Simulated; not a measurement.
# Th: 5 runs along one coordinate

System: Th (1 atom in the cell).
Method: Kohn-Sham DFT of a periodic cell, PBE, all-electron LAPW, scalar-relativistic, no spin polarisation.

The 5 runs differ only in the geometry, by an even scaling of the cell at fixed fractional positions. The structure derives from a Materials Project entry.

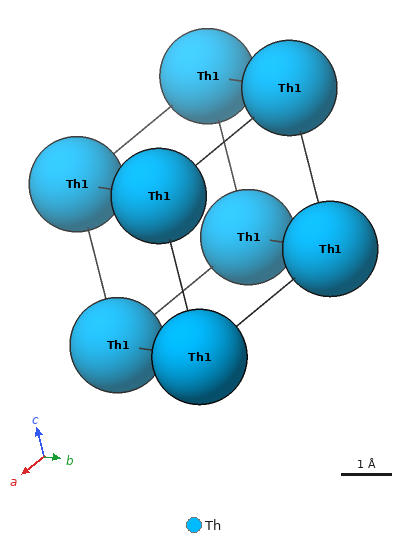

Figure 1. The structure of run 3 (spheres-only view of the cell of the calculation, seen at an oblique angle; atoms are numbered from 1 in the order of the input).

### Input of run 3
```yaml
crystal:
  lattice:
    - [-1.7985388391, 1.7985388391, 2.533985915]
    - [1.7985388391, -1.7985388391, 2.533985915]
    - [1.7985388391, 1.7985388391, -2.533985915]
  atoms:
    - { symbol: Th, position: [0.0, 0.0, 0.0] }
kpoints:
  mp_grid: { grid: [10, 10, 10] }
scf:
  occupations: { method: fermi_dirac, width: 0.05 }
hamiltonian:
  xc: pbe
  pseudopotentials: { kind: all_electron, lapw: { basis_error: 0.0005 } }
output:
  forces: true
  stress: true
  eigenvalues: true
```

Command:
```bash
dft run input.yaml --threads 2 --pin off --max-ram 5120MiB --backend cpu --events-out ev --progress --plain --runs-dir out
```

Lattice vectors (Å) and fractional positions of run 3:
```
  -1.798539    1.798539    2.533986
   1.798539   -1.798539    2.533986
   1.798539    1.798539   -2.533986
Th  0.000000  0.000000  0.000000
```

Run 2 differs from it as follows:
```diff
-    - [-1.7985388391, 1.7985388391, 2.533985915]
-    - [1.7985388391, -1.7985388391, 2.533985915]
-    - [1.7985388391, 1.7985388391, -2.533985915]
+    - [-1.7867060042, 1.7867060042, 2.5173144724]
+    - [1.7867060042, -1.7867060042, 2.5173144724]
+    - [1.7867060042, 1.7867060042, -2.5173144724]
```

### Results, with one run withheld

| run | volume per atom (Å³) | free energy per atom, from the lowest run given (meV) | pressure (GPa) |
| --- | --- | --- | --- |
| 1 | 31.501 | 0.00 | 1.01 |
| 2 | 32.144 | ? | ? |
| 3 | 32.787 | 1.26 | −1.25 |
| 4 | 33.430 | 8.26 | −2.22 |
| 5 | 34.073 | 18.96 | −3.09 |

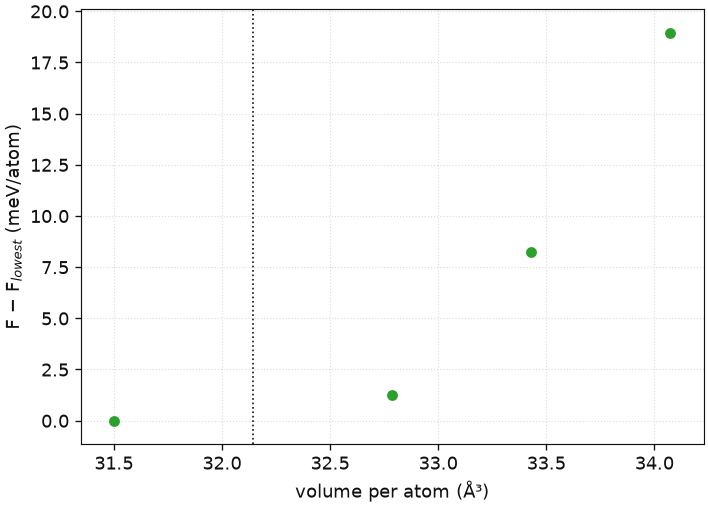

Figure 2. Free energy per atom of the runs given; the dotted line marks run 2.

Fit the runs given and predict run 2.

A quadratic polynomial in V^(−2/3) (the Birch–Murnaghan form), fitted to the 4 runs given, misses them by under 0.01 meV per atom. With x = V^(−2/3) − 0.09735 Å⁻², it reads F = 2.4113 − 4630.4 x + 1.3073e+06 x² (meV per atom). At run 2 it gives −1.63 meV per atom, and the run itself gives −1.63. The slope of the fit gives a pressure −dF/dV of −0.18 GPa there, and the run prints −0.17 GPa. The fit has its minimum at 32.044 Å³ per atom, where V d²F/dV² gives 57.1 GPa. Cell shape and fractional positions are held, so this is the stiffness under even scaling; the relaxed bulk modulus wasn't computed.

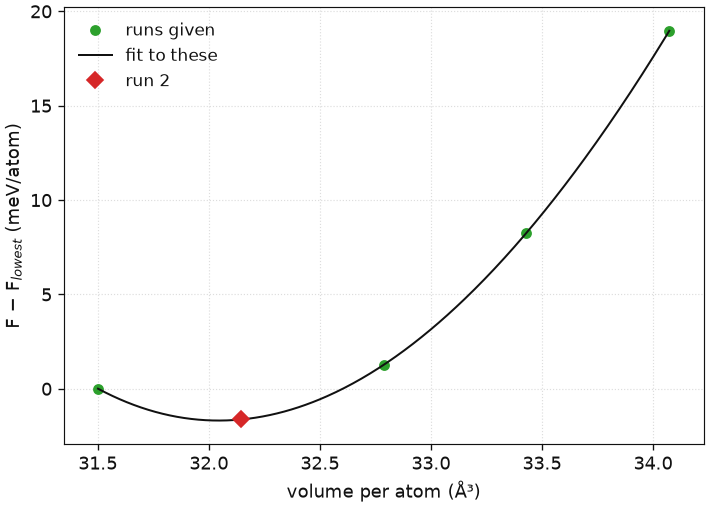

Figure 3. The fit and the withheld run.

### Output, shortened to warnings, some set-up lines, iterations and results (run 2)
```
Basis set: ecut = 141.92995679542918 eV, 129 PW (Γ), exchange–correlation at level 2
Symmetry: 16 space group operations
k-points: 102 of 1000
Initial density: superposition of atomic densities (chi_scale 0.1, normalization cell)
[...]
SCF iter   1: F=—  HF=-719302.808880 eV  |F-HF|=—  |Δ(HF+E_count)|=         —  Δρ=8.19e-3  dr2=1.82e-2  ethr=6.39e-5  ⟨swp⟩=3.3  Hψ=12835  notcnv=0
SCF iter   2: F=—  HF=-719302.809284 eV  |F-HF|=—  |Δ(HF+E_count)|=   4.04e-4  Δρ=5.76e-3  dr2=9.50e-3  ethr=6.39e-5  ⟨swp⟩=2.0  Hψ=5958  notcnv=0
SCF iter   3: F=—  HF=-719302.810474 eV  |F-HF|=—  |Δ(HF+E_count)|=   1.19e-3  Δρ=1.60e-3  dr2=9.25e-4  ethr=3.30e-6  ⟨swp⟩=2.0  Hψ=9636  notcnv=0
SCF iter   4: F=—  HF=-719302.810251 eV  |F-HF|=—  |Δ(HF+E_count)|=         —  Δρ=9.45e-4  dr2=3.85e-4  ethr=3.30e-6  ⟨swp⟩=2.1  Hψ=5952  notcnv=0
SCF iter   5: F=—  HF=-719302.810333 eV  |F-HF|=—  |Δ(HF+E_count)|=   8.17e-5  Δρ=2.36e-4  dr2=3.04e-5  ethr=1.38e-6  ⟨swp⟩=2.0  Hψ=5940  notcnv=0
SCF iter   6: F=—  HF=-719302.810328 eV  |F-HF|=—  |Δ(HF+E_count)|=   5.26e-6  Δρ=1.40e-4  dr2=9.12e-6  ethr=1.09e-7  ⟨swp⟩=2.0  Hψ=5940  notcnv=0
SCF iter   7: F=—  HF=-719302.810327 eV  |F-HF|=—  |Δ(HF+E_count)|=   4.78e-8  Δρ=2.12e-5  dr2=2.28e-7  ethr=3.26e-8  ⟨swp⟩=2.0  Hψ=5940  notcnv=0
SCF iter   8: F=-719302.810327 eV  HF=-719302.810327 eV  |F-HF|=3.96e-9  |Δ(HF+E_count)|=   1.89e-8  Δρ=6.86e-6  dr2=2.11e-8  ethr=8.15e-10  ⟨swp⟩=2.3  Hψ=5974  notcnv=0
SCF 1 converged in 8 iterations: F = -719302.810327 eV  dr2 = 2.11e-8
SCF converged after 8 iterations
Free energy (F): -719302.810327 eV
Harris-Foulkes:  -719302.810327 eV  (|F-HF|=3.96e-9)
Internal energy: -719302.799812 eV  (E = F + TS)
E sigma→0 (E₀):  -719302.805070 eV
Entropy (-TS):   -0.010515 eV (-10.515 meV/atom)
Fermi energy:    21.069092 eV
--- Per-component energies (eV) ---
  E_band       = -1534.838105
  E_kinetic    = 858885.949515
  E_xc         = -12438.862252
  E_electrostatic = -1565749.887075  (all electrons and nuclei)
  E_smearing   = -0.010515  (= −TS)
  E_closure    = 0.000000  (closes the sum)
  E_atoms      = -719295.582643  (free atoms, spherical and without spin; not in F)
  Σ components = -719302.810327   (vs F -719302.810327, Δ=0.00e0)
  Basis errors (estimates in eV, not in F): energy 1.9e-4 per atom: plane waves 1.7e-4 (8.6e-5 summed), levels above the bands 1.2e-18, relativity 3.6e-8, radial functions 2.0e-5, core shells 4.2e-7; eigenvalues (radial functions only) 4.0e-7; not estimated: angular momenta, meshes, grids; target …
--- Forces (eV/Å), atoms counted from 1 ---
  atom   1  Th    -0.00000000     0.00000000     0.00000000
  max |Σ_I F_I| component: 7.89e-31 eV/Å
--- Stress (GPa, compression-positive) ---
       -0.233875       0.000000       0.000000
        0.000000      -0.233875       0.000000
        0.000000       0.000000      -0.051754
  P = ⅓ Tr σ = -0.1732 GPa (-1.732 kbar)
```

Notes: Spin–orbit coupling is left out, which matters for Th.

Cost: 5 timed runs behind this (PBE single point) took 3.1 to 4.4 s of wall time each (median 3.9 s), on 2 threads of Intel Xeon 6975P-C (Granite Rapids). The hosts were shared, and the program was a development build.
